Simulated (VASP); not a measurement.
Optical-spectrum calculation, with input and output: GaAgS$_{2}$ (part 1 of 4)

System: GaAgS$_{2}$ (Cc, 8 atoms in the cell).
Method: Kohn-Sham DFT of a periodic cell, TPSS with D2, VASP PAW PBE potentials, minimal, no spin polarisation (VASP 6.6.1).

The structure derives from a Materials Project entry.

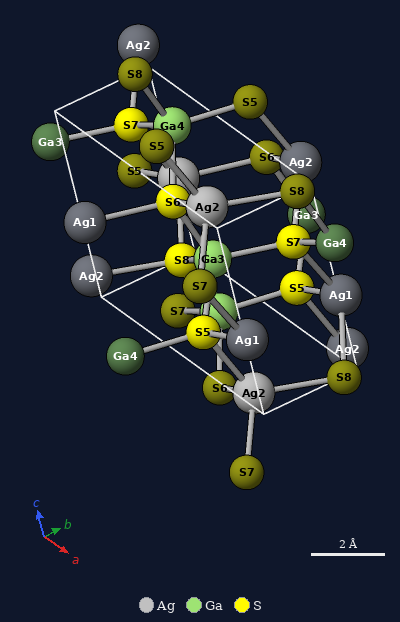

The structure (ball-and-stick view of the cell of the calculation, seen slightly off an axis; neighbours outside the cell are drawn fainter; atoms are numbered from 1 in the order of the input).

Results in brief:

| quantity | value |
| --- | --- |
| outcome | converged |
| space group (tolerance 0.01 Å) | Cc (9) |
| electrons treated | 52 |
| free energy | −87.5265 eV |
| dispersion energy | −2.9602 eV |
| Fermi energy of the self-consistent step | 4.048 eV |
| gap on the k-point mesh | 1.25 eV |
| pressure | −2.41 GPa |
| largest force (length of the vector) | 0.220 eV/Å |
| hardware | 1 thread of AMD EPYC (Zen 5), 450 GiB of memory available, shared host |
| wall time | 19 min |
| peak memory | 0.75 GiB |

INCAR:
```
PREC = Accurate
ENCUT = 500
EDIFF = 1E-7
ISMEAR = -1
SIGMA = 0.1
LREAL = False
LASPH = True
NELM = 100
ALGO = Normal
ISIF = 2
LWAVE = False
LCHARG = False
METAGGA = TPSS
LMIXTAU = True
IVDW = 1
LOPTICS = True
NBANDS = 58
NEDOS = 2000
CSHIFT = 0.1
```

KPOINTS:
```
Automatic mesh
0
Gamma
  5 5 5
```

POSCAR:
```
GaAgS2
1.0
    4.0664465683     -4.0671056232      0.0000000000
    4.0664465683      4.0671056232      0.0000000000
   -4.0592258432      0.0000000000      5.1972312823
Ag Ga S
2 2 4
Direct
    0.1181659700      0.8722514400      0.5060386900
    0.8722514400      0.1181659700      0.0060386900
    0.6187343100      0.3692767100      0.5062666500
    0.3692767100      0.6187343100      0.0062666500
    0.7039799700      0.9945745200      0.2548551900
    0.4960802500      0.2829368300      0.7578384600
    0.9945745200      0.7039799700      0.7548551900
    0.2829368300      0.4960802500      0.2578384600
```

Command:
```bash
cat potpaw_PBE.64/Ag/POTCAR potpaw_PBE.64/Ga/POTCAR potpaw_PBE.64/S/POTCAR > POTCAR
mpirun -np 1 vasp_std > vasp.out
```

OSZICAR:
```
N       E                     dE             d eps       ncg     rms          rms(c)
DAV:   1     0.208865864202E+03    0.20887E+03   -0.21189E+04  4524   0.776E+02
DAV:   2    -0.744932036050E+02   -0.28336E+03   -0.26121E+03  5248   0.185E+02
DAV:   3    -0.908115479661E+02   -0.16318E+02   -0.16119E+02  5592   0.441E+01
DAV:   4    -0.909832375343E+02   -0.17169E+00   -0.17155E+00  5368   0.482E+00
DAV:   5    -0.909856613742E+02   -0.24238E-02   -0.24237E-02  5552   0.582E-01    0.168E+01
DAV:   6    -0.854826510521E+02    0.55030E+01   -0.14960E+01  4574   0.219E+01    0.102E+01
DAV:   7    -0.844672771920E+02    0.10154E+01   -0.12392E+00  5022   0.486E+00    0.554E+00
DAV:   8    -0.841462455532E+02    0.32103E+00   -0.65134E-01  4926   0.352E+00    0.211E+00
DAV:   9    -0.843991475435E+02   -0.25290E+00   -0.21192E-01  4658   0.271E+00    0.111E+00
DAV:  10    -0.841455704932E+02    0.25358E+00   -0.13423E-01  4642   0.195E+00    0.226E-01
DAV:  11    -0.845620785674E+02   -0.41651E+00   -0.78373E-02  4716   0.142E+00    0.320E-01
DAV:  12    -0.845598452263E+02    0.22333E-02   -0.48831E-03  5046   0.291E-01    0.148E-01
DAV:  13    -0.845635581185E+02   -0.37129E-02   -0.17013E-03  5080   0.154E-01    0.123E-01
DAV:  14    -0.845660371729E+02   -0.24791E-02   -0.11095E-03  5080   0.139E-01    0.706E-02
DAV:  15    -0.845661311426E+02   -0.93970E-04   -0.88647E-05  5622   0.541E-02    0.366E-02
DAV:  16    -0.845661865392E+02   -0.55397E-04   -0.64704E-05  5068   0.369E-02    0.884E-03
DAV:  17    -0.845662064993E+02   -0.19960E-04   -0.67664E-06  5534   0.113E-02    0.473E-03
DAV:  18    -0.845662103310E+02   -0.38317E-05   -0.14824E-06  5064   0.547E-03    0.693E-03
DAV:  19    -0.845662130668E+02   -0.27358E-05   -0.11687E-06  4984   0.620E-03    0.201E-03
DAV:  20    -0.845662131029E+02   -0.36132E-07   -0.34664E-07  4956   0.231E-03
   1 F= -.87526464E+02 E0= -.87526379E+02  d E =-.170043E-03
 imaginary and real dielectric function
```

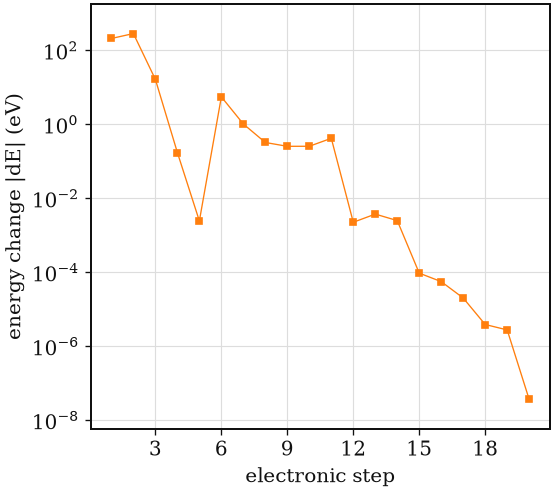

Convergence of the self-consistent field: energy change |dE| against the electronic step. It takes 20 electronic steps. The density is held fixed in the first few steps, and dE rises again when its update begins.

Parts of OUTCAR:
```
PREC = Accurate
   ENCUT = 500
   EDIFF = 1E-7
   ISMEAR = -1
   LREAL = False
   LASPH = True
   NELM = 100
   ISIF = 2
   METAGGA = TPSS
   IVDW = 1
  IVDW =   1
  VDW_C6 =   24.670  16.990   5.570 Jnm^6/mol
  VDW_R0 =    1.639   1.650   1.683 A
  VDW_RADIUS =    50.000 A
  VDW_S6 =     1.000
  VDW_SR =     1.000
  VDW_D =    20.000

 ion  position               nearest neighbor table
   1  0.118  0.872  0.506-   5 2.55   6 2.55   8 2.55   7 2.56
   2  0.872  0.118  0.006-   7 2.55   8 2.55   6 2.55   5 2.56
   3  0.619  0.369  0.506-   5 2.29   8 2.29   6 2.29   7 2.29
   4  0.369  0.619  0.006-   7 2.29   6 2.29   8 2.29   5 2.29
   5  0.704  0.995  0.255-   3 2.29   4 2.29   1 2.55   2 2.56
   6  0.496  0.283  0.758-   4 2.29   3 2.29   1 2.55   2 2.55
   7  0.995  0.704  0.755-   4 2.29   3 2.29   2 2.55   1 2.56
   8  0.283  0.496  0.258-   3 2.29   4 2.29   2 2.55   1 2.55

  LATTYP: Found a base centered monoclinic cell.
 ALAT       =     8.1328931366
 B/A-ratio  =     1.0001620715
 C/A-ratio  =     0.8108532940
 COS(beta)  =    -0.6155394096

  Lattice vectors:

 A1 = (   4.0664465683,  -4.0671056232,   0.0000000000)
 A2 = (   4.0664465683,   4.0671056232,   0.0000000000)
 A3 = (  -4.0592258432,   0.0000000000,   5.1972312823)

Analysis of symmetry for initial positions (statically):
=====================================================================
 Subroutine PRICEL returns:
 Original cell was already a primitive cell.

 Routine SETGRP: Setting up the symmetry group for a
 base centered monoclinic supercell.

 Subroutine GETGRP returns: Found  2 space group operations
 (whereof  1 operations were pure point group operations)
 out of a pool of  4 trial point group operations.

The static configuration has the point symmetry C_1 .
 The point group associated with its full space group is C_1h.

Analysis of symmetry for dynamics (positions and initial velocities):
=====================================================================
 Subroutine PRICEL returns:
 Original cell was already a primitive cell.

 Routine SETGRP: Setting up the symmetry group for a
 base centered monoclinic supercell.

 Subroutine GETGRP returns: Found  2 space group operations
 (whereof  1 operations were pure point group operations)
 out of a pool of  4 trial point group operations.

The dynamic configuration has the point symmetry C_1 .
 The point group associated with its full space group is C_1h.

 Subroutine INISYM returns: Found  2 space group operations
 (whereof  1 operations are pure point group operations),
 and found     1 'primitive' translations

----------------------------------------------------------------------------------------

                                     Primitive cell

  volume of cell :     171.9106

  direct lattice vectors                    reciprocal lattice vectors
     4.066446568 -4.067105623  0.000000000     0.122957474 -0.122937550  0.096034240
     4.066446568  4.067105623  0.000000000     0.122957474  0.122937550  0.096034240
    -4.059225843  0.000000000  5.197231282     0.000000000  0.000000000  0.192410140

  length of vectors
     5.751289929  5.751289929  6.594583190     0.198632215  0.198632215  0.192410140

  position of ions in fractional coordinates (direct lattice)
     0.118165970  0.872251440  0.506038690
     0.872251440  0.118165970  0.006038690
     0.618734310  0.369276710  0.506266650
     0.369276710  0.618734310  0.006266650
     0.703979970  0.994574520  0.254855190
     0.496080250  0.282936830  0.757838460
     0.994574520  0.703979970  0.754855190
     0.282936830  0.496080250  0.257838460

  ion indices of the primitive-cell ions
   primitive index   ion index
                 1           1
                 2           2
                 3           3
                 4           4
                 5           5
                 6           6
                 7           7
                 8           8

----------------------------------------------------------------------------------------

 KPOINTS: Automatic mesh

Automatic generation of k-mesh.
 Grid dimensions read from file:
 generate k-points for:    5    5    5

 Generating k-lattice:

  Cartesian coordinates                     Fractional coordinates (reciprocal lattice)
     0.024591495 -0.024587510  0.019206848     0.200000000  0.000000000  0.000000000
     0.024591495  0.024587510  0.019206848     0.000000000  0.200000000  0.000000000
     0.000000000  0.000000000  0.038482028     0.000000000  0.000000000  0.200000000

  Length of vectors
     0.039726443  0.039726443  0.038482028

  Shift w.r.t. Gamma in fractional coordinates (k-lattice)
     0.000000000  0.000000000  0.000000000

 Subroutine IBZKPT returns following result:
 ===========================================

 Found     39 irreducible k-points:

 Following reciprocal coordinates:
            Coordinates               Weight
  0.000000  0.000000  0.000000      1.000000
  0.200000  0.000000  0.000000      4.000000
  0.400000  0.000000  0.000000      4.000000
  0.200000  0.200000  0.000000      2.000000
  0.400000  0.200000  0.000000      4.000000
 -0.400000  0.200000 -0.000000      4.000000
 -0.200000  0.200000  0.000000      2.000000
  0.400000  0.400000  0.000000      2.000000
 -0.400000  0.400000  0.000000      2.000000
  0.000000  0.000000  0.200000      2.000000
  0.200000  0.000000  0.200000      4.000000
  0.400000  0.000000  0.200000      4.000000
 -0.400000  0.000000  0.200000      4.000000
 -0.200000  0.000000  0.200000      4.000000
  0.200000  0.200000  0.200000      2.000000
  0.400000  0.200000  0.200000      4.000000
 -0.400000  0.200000  0.200000      4.000000
 -0.200000  0.200000  0.200000      4.000000
  0.400000  0.400000  0.200000      2.000000
 -0.400000  0.400000  0.200000      4.000000
 -0.200000  0.400000  0.200000      4.000000
 -0.400000 -0.400000  0.200000      2.000000
 -0.200000 -0.400000  0.200000      4.000000
 -0.200000 -0.200000  0.200000      2.000000
 [... further k-points ...]
   k-points           NKPTS =     39   k-points in BZ     NKDIM =     39   number of bands    NBANDS=     58
   number of dos      NEDOS =   2000   number of ions     NIONS =      8
   total plane-waves  NPLWV =  84672
   dimension x,y,z NGX =    42 NGY =   42 NGZ =   48
   dimension x,y,z NGXF=    84 NGYF=   84 NGZF=   96
   ions per type =               2   2   4
   NGX,Y,Z   is equivalent  to a cutoff of  12.14, 12.14, 12.10 a.u.
   NGXF,Y,Z  is equivalent  to a cutoff of  24.28, 24.28, 24.20 a.u.
 SYSTEM =  unknown system
   PREC   = accura    normal or accurate (medium, high low for compatibility)
   ISTART =      0    job   : 0-new  1-cont  2-samecut
   ICHARG =      2    charge: 1-file 2-atom 10-const
   ISPIN  =      1    spin polarized calculation?
   LNONCOLLINEAR =      F non collinear calculations
   LSORBIT =      F    spin-orbit coupling
   LASPH  =      T    aspherical Exc in radial PAW
   ENCUT  =  500.0 eV  36.75 Ry    6.06 a.u.  10.49 10.49 12.02*2*pi/ulx,y,z
   NELM   =    100;   NELMIN=  2; NELMDL= -5     # of ELM steps
   EDIFF  = 0.1E-06   stopping-criterion for ELM
   LREAL  =      F    real-space projection
   EDIFFG = 0.1E-05   stopping-criterion for IOM
   NSW    =      0    number of steps for IOM
   IBRION =     -1    ionic relax: 0-MD 1-quasi-New 2-CG
   NFREE  =      0    steps in history (QN), initial steepest desc. (CG)
   ISIF   =      2    stress and relaxation
   ISYM   =      2    0-nonsym 1-usesym 2-fastsym
   POTIM  = 0.5000    time-step for ionic-motion
   TEBEG  =    0.0;   TEEND  =   0.0 temperature during run
   PSTRESS=    0.0 pullay stress
   NELECT =      52.0000    total number of electrons
   NUPDOWN=      -1.0000    fix difference up-down
   EMIN   =  10.00;   EMAX   =-10.00  energy-range for DOS
   EFERMI =   0.00;   METHOD = LEGACY
   ISMEAR =    -1;   SIGMA  =   0.10  broadening in eV -4-tet -1-fermi 0-gaus
   EFERMI_NEDOS =   21; number of points for ismear=-14 and -15
   IALGO  =     38    algorithm
   IMIX   =      4    mixing-type and parameters
     AMIX     =   0.40;   BMIX     =  1.00
     AMIX_MAG =   1.60;   BMIX_MAG =  1.00
  volume/ion in A,a.u.               =      21.49       145.01
  Fermi-wavevector in a.u.,A,eV,Ry     =   1.098943  2.076701 16.431420  1.207675
  Thomas-Fermi vector in A             =   2.235329
   LORBIT       =      0    0 simple, 1 ext, 2 COOP (PROOUT), +10 PAW based schemes
   METAGGA = TPSS    functional components
   LHFCALC =     F    Hartree Fock is set to
   AEXX    =    0.0000 exact exchange contribution
   IVDW    =     1    specifies the selected vdW correction
   LEPSILON=     F    determine dielectric tensor
   LRPA    =     F    only Hartree local field effects (RPA)
 non-spin polarized calculation
  energy-cutoff  :      500.00
  volume of cell :      171.91
 maximum number of plane-waves:      4383
 NGX is ok and might be reduce to    42
   NGX = 21   NGY = 21   NGZ = 23

 number of electron      51.9999995 magnetization

 Free energy of the ion-electron system (eV)
  ---------------------------------------------------
  ext. energy  EPLUGINS =         0.00000000
  ---------------------------------------------------
  free energy    TOTEN  =       -84.56621310 eV

  energy without entropy =      -84.56604306  energy(sigma->0) =      -84.56612808

 E-fermi :   4.0478     XC(G=0):  -9.6640     alpha+bet : -9.3654

 val. band max:        3.3064816440   @ k =   0.0000   0.0000   0.0000
 cond. band min:       4.5516475720   @ k =   0.0000   0.0000   0.0000
 fundamental gap:      1.2451659280
 Fermi energy:         4.0478287786

 k-point     1 :       0.0000    0.0000    0.0000
  band No.  band energies     occupation
      1     -10.7260      2.00000
      2      -9.2381      2.00000
      3      -9.2379      2.00000
      4      -9.1653      2.00000
      5      -4.1373      2.00000
      6      -1.8379      2.00000
      7      -1.2996      2.00000
      8      -1.2161      2.00000
      9      -1.0207      2.00000
     10      -1.0182      2.00000
     11      -0.6827      2.00000
     12      -0.4387      2.00000
     13      -0.4367      2.00000
     14      -0.2259      2.00000
     15       0.1269      2.00000
     16       0.1272      2.00000
     17       0.4282      2.00000
     18       0.5658      2.00000
     19       0.9656      2.00000
     20       1.1229      2.00000
     21       1.5030      2.00000
     22       1.5034      2.00000
     23       1.6962      2.00000
     24       3.0340      1.99992
     25       3.0343      1.99992
     26       3.3065      1.99879
     27       4.5516      0.01289
     28       6.1911      0.00000
     29       6.9469      0.00000
     30       8.1448      0.00000
     31       8.5164      0.00000
     32       8.5183      0.00000
     33       9.0649      0.00000
     34       9.0728      0.00000
     35       9.1254      0.00000
     36       9.2261      0.00000
     37      11.4964      0.00000
     38      11.8911      0.00000
```
